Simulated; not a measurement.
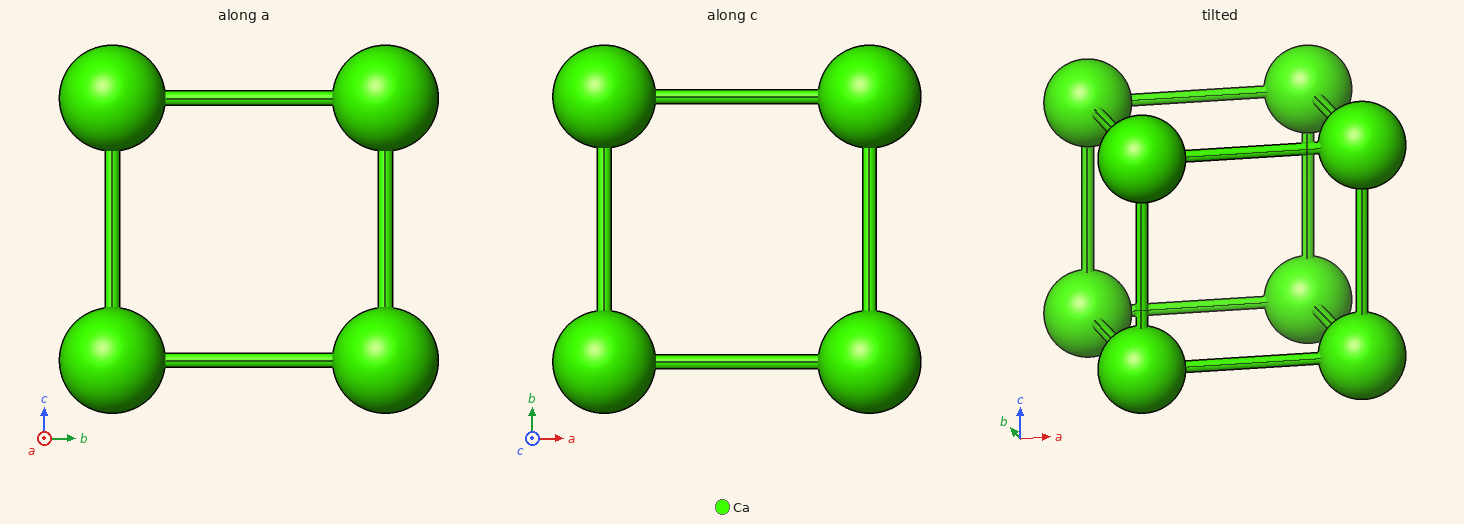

Ball-and-stick drawing of the structure, looking along the a axis, along the c axis and slightly off an axis. The frame is the conventional unit cell; atoms at its boundary are shown with their periodic copies.

Edges and angles: a = 3.45 Å, b = 3.45 Å, c = 3.31 Å, α = 90.00°, β = 90.00°, γ = 90.00°.

Question: How many atoms count towards one cell?

Answer: 1 (calcium), counting shared atoms by their share.

Question: What is the Hermann-Mauguin symbol of the space group?

Answer: P4/mmm (No. 123), with Ca on 1a.

Question: How far does the bonding extend?

Answer: The bonds build a three-dimensional framework.

It goes back to a structure listed in the Materials Project. The cell was then strained or its atoms displaced on purpose. The program was used for an electronic-structure calculation on it.

Cost: the PBEsol single point behind this took 12 s of wall time on one thread (processor not recorded). The program was a development build.
